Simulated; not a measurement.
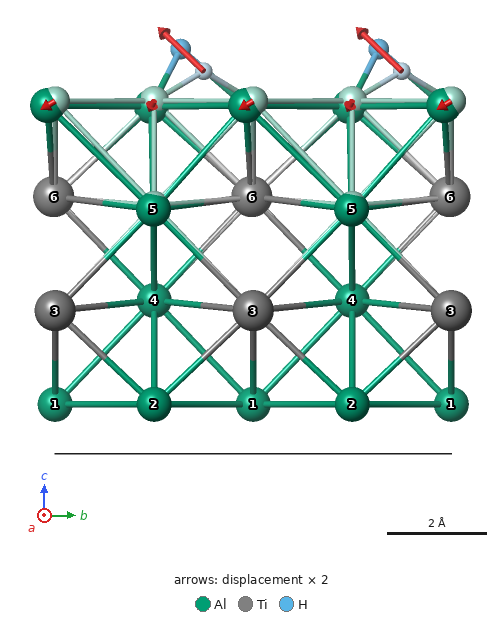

This is a constrained relaxation of a slab of composition Ti$_{2}$Al$_{6}$H (cut from the Cmmm phase). The starting structure is drawn faded, the final one solid; red arrows show the displacements, 2 times their true length.

The picture is a ball-and-stick view of the 2 × 2 repeat of the cell, outlined in the plane, without the vacuum, seen along the a axis.

Case: H put at a bridge Al-Al site. The slab is the (0 1 0) face of TiAl2 with H on it. 4 atoms are held fixed.

All numbers below come from DFT PBE, scalar-relativistic, plane waves, PAW.

Input
```yaml
crystal:
  lattice:
    - [3.9332706736, 0.0, 0.0]
    - [0.0, 4.0077470805, 0.0]
    - [0.0, 0.0, 25.0747358412]
  atoms:
    - { symbol: Al, position: [0.5, 0.0, 0.338986622] }
    - { symbol: Al, position: [0.0, 0.5, 0.338986622] }
    - { symbol: Ti, position: [0.0, 0.0, 0.4145827994] }
    - { symbol: Al, position: [0.5, 0.5, 0.4227658124] }
    - { symbol: Al, position: [0.0, 0.5, 0.4992135511] }
    - { symbol: Ti, position: [0.5, 0.0, 0.505877948] }
    - { symbol: Al, position: [0.0, 0.0, 0.5836527935] }
    - { symbol: Al, position: [0.5, 0.5, 0.5838239467] }
    - { symbol: H, position: [0.25, 0.75, 0.6077524142] }
basis:
  ecutwfc: 420
kpoints:
  mp_grid: { grid: [7, 7, 1] }
hamiltonian:
  xc: pbe
scf:
  occupations: { method: gaussian, width: 0.1 }
output:
  forces: true
  eigenvalues: true
relax:
  adjacent_minimum: "off"
  f_tol: 0.03
  max_steps: 70
  constraints: [{ sites: [0, 1, 2, 3] }]
efield:
  axis: 3
  dipole_correction: true
```

**Which element moves most?**

Hydrogen: up to 0.76 Å, against 0.18 Å for aluminium.

**What did the optimiser do to the structure, and how much energy did it gain?**

The largest move is that of H9, 0.76 Å at 54° to the normal (+c side). By element the largest moves are H 0.76 Å, Al 0.18 Å, Ti 0.04 Å. The cell stays as it was. Some distances before and after: Al7–H9 1.528 → 1.838 Å, Al8–H9 1.527 → 1.835 Å, Al7–Al8 2.808 → 2.939 Å, Al7–Al8 (another image) 2.808 → 2.676 Å. Bond angles that change, for instance: Al7–H9–Al8 133.6° → 93.5°. After 6 accepted moves (7 points after the start) the energy has fallen by 0.835 eV per cell of the calculation. Largest force component left free by the constraints: 2.3 eV/Å at the start, 0.02 eV/Å at the end. 1 step only repeated the SCF at the same geometry.

Limits of the set-up: the periodic images lie only 3.9 Å apart, so the values are limited by the cell's size.

Time and hardware: the PBE relaxation behind this (9 atoms in its input) needed 1.7 min on one thread (processor not recorded). The program was a development build.
